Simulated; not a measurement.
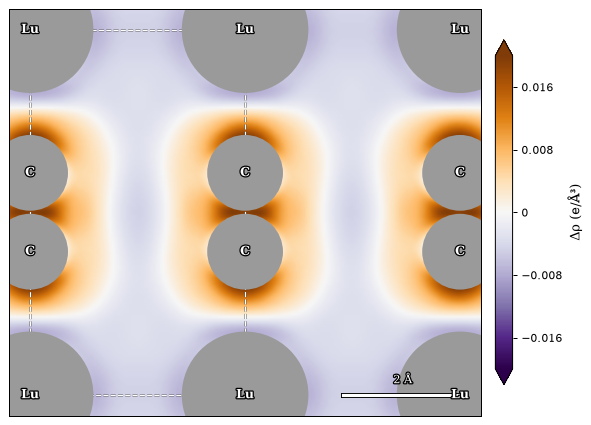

LuC2: difference of two self-consistent densities at the same geometry, ρ(r2SCAN) − ρ(PBE), on the (010) plane of the conventional cell. Grey discs cover the cores, where the PAW densities can't be compared. Cores are masked to 1.0 Å (Lu) and 0.6 Å (C).

Space group I4/mmm. The cell comes from a database of computed structures, not from a measurement.

Both runs: unnamed code, scalar-relativistic, plane waves and PAW, same cutoff, k-points and PAW files (made with PBE).

### How does the change of level move the electrons?

Against PBE, and outside the masked cores, the largest gain lies in the shortest C–C contact, between the masked cores, and the largest loss lies at the edge of the masked core of Lu.
At this volume the pressure is 0 GPa with PBE and −2 GPa with r2SCAN.

Run times: of two timed runs behind this (inputs of 3 atoms), the shorter took 39 s of wall time and the longer 48 s, on one thread of Arm Neoverse V1. The hosts were shared, so the times are rough. The program was a development build.
